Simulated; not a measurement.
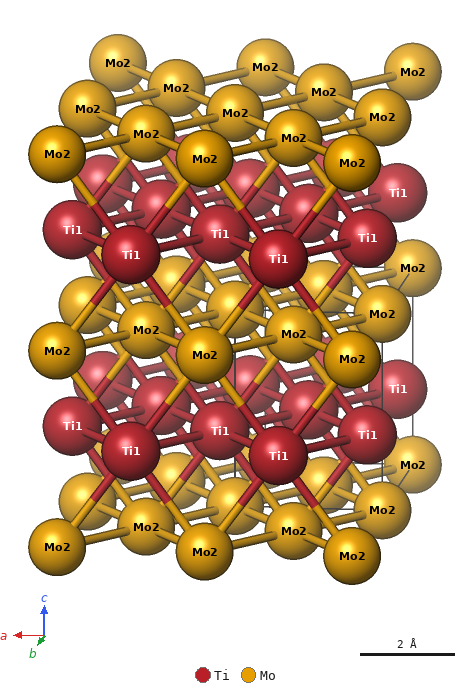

This is crystalline TiMo (set up in Cmmm). A ball-and-stick model of the conventional cell (2 times the calculation's cell), repeated 2 × 2 × 2 with one cell outlined, seen from a free direction. Lengths and directions refer to the drawn axes.

Computed with DFT PBE, scalar-relativistic, plane waves, PAW. (plane-wave cutoff 420 eV; k-point mesh 16 × 16 × 10; occupations gaussian; smearing width 0.1 eV; no spin polarisation)

Now this is done to it. The volume is changed by −6.0 %. The cell's shape and the atoms are relaxed at that volume.

Input file:
```yaml
crystal:
  lattice:
    - [1.5580371198, -2.285685945, 0.0]
    - [1.5580371198, 2.285685945, 0.0]
    - [0.0, 0.0, 4.2120884237]
  atoms:
    - { symbol: Ti, position: [0.5, 0.5, 0.5] }
    - { symbol: Mo, position: [0.0, 0.0, 0.0] }
basis:
  ecutwfc: 420
kpoints:
  mp_grid: { grid: [16, 16, 10] }
hamiltonian:
  xc: pbe
scf:
  occupations: { method: gaussian, width: 0.1 }
output:
  forces: true
  stress: true
  eigenvalues: true
relax:
  adjacent_minimum: "off"
  f_tol: 0.01
  max_steps: 30
  cell: { stress_tol: 0.1, fix: [volume] }
```

Launched with:
```bash
dft run input.yaml --threads 1 --pin off --max-ram 2560MiB --backend cpu --events-out ev --progress --plain --runs-dir out
```

What is the effect?

The energy rises by 34.5 meV per atom. Pressure: 0.0 GPa before, 12.3 GPa after. The volume changes by −6.0 %, with a 3.184 → 3.114 Å (−2.2 %), b 4.663 → 4.575 Å (−1.9 %), c 4.299 → 4.212 Å (−2.0 %). The atoms keep their places relative to the cell (all moves are under 0.005 Å). Among the bonded contacts that change: Ti–Ti 2.823 → 2.767 Å, Mo–Mo 2.823 → 2.767 Å, Mo–Ti 2.675 → 2.619 Å. The space group stays Cmmm (No. 65).

The changed structure in the same view:

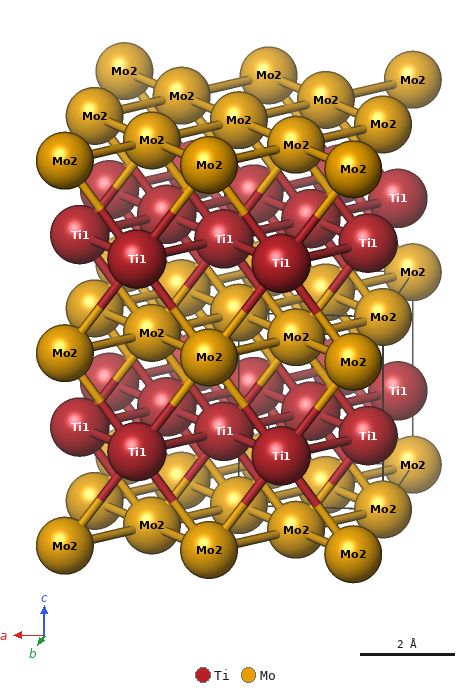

Wall time of the runs with 2 atoms in the input: PBE fixed-volume relaxation, 31 s; PBE single point, 40 s. They ran on one thread of Arm Neoverse V2. Each time covers all that its run computed. The hosts were shared, so the times are rough. The program was a development build.
